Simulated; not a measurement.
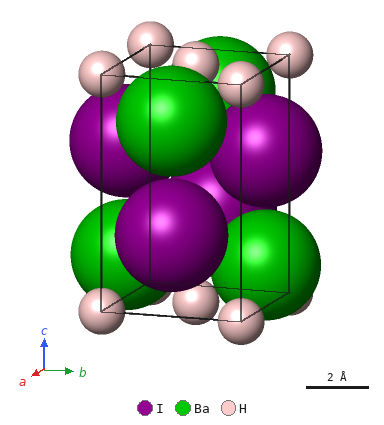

Space-filling representation of a periodic structure, projected slightly off an axis. The edges of the conventional unit cell are marked.

Lattice: a = 4.78 Å, b = 4.78 Å, c = 7.86 Å, α = 90.00°, β = 90.00°, γ = 90.00°.

The composition is BaHI.

Question: Name the space group.

Answer: P4/nmm (No. 129), with I on 2c, Ba on 2c and H on 2a.

Question: Which prototype does it follow?

Answer: PbFCl type.

Note that this is a structure as deposited in the Crystallography Open Database, scaled to 104.2 % of the listed volume, and that it hasn't been relaxed. The program was used for an electronic-structure calculation on it.

The run behind this (6 atoms in its input) needed 38 s on one thread of Intel Xeon 6975P-C (Granite Rapids). The host was shared with other jobs. The program was a development build.
